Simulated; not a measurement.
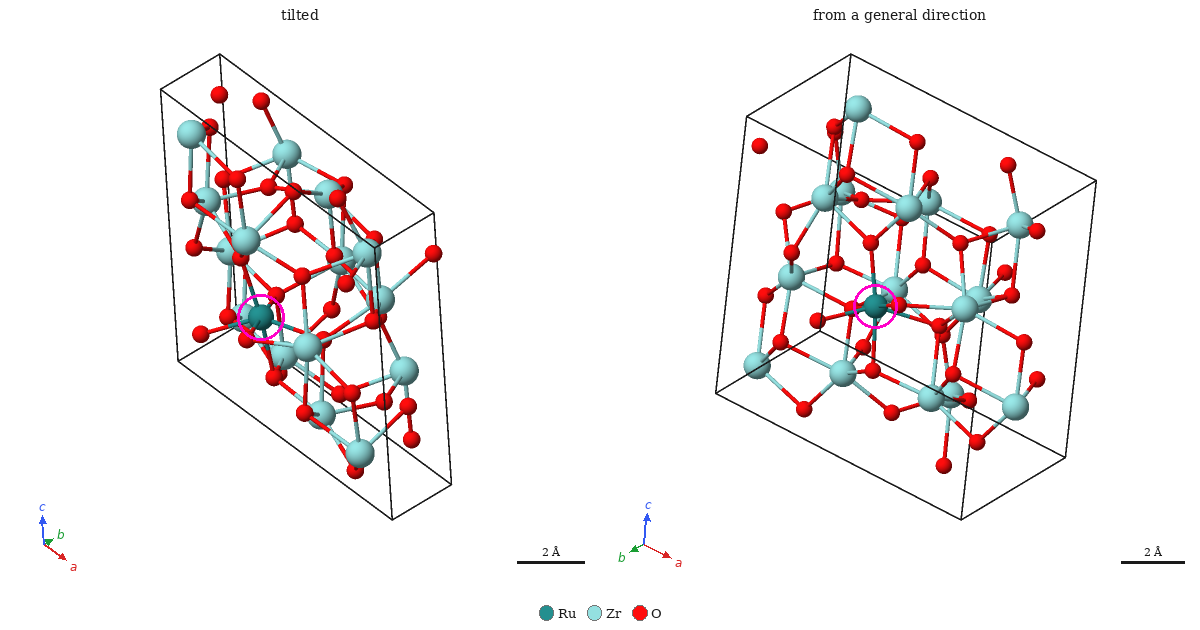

Ball-and-stick drawing of the structure, looking slightly off an axis and from a general direction. The parallelepiped is the supercell. The host is ZrO2, in a cell of 48 sites, and the cell carries a charge of -1. A ring marks the defect's site.

> Identify the point defect.

Ruthenium on a zirconium site (a substitutional impurity). It is bonded to six O at about 2.0 to 2.2 Å. Not all metal-metal contacts are counted.

The atoms were relaxed in the host's cell with DFT PBE, scalar-relativistic, plane waves, PAW.
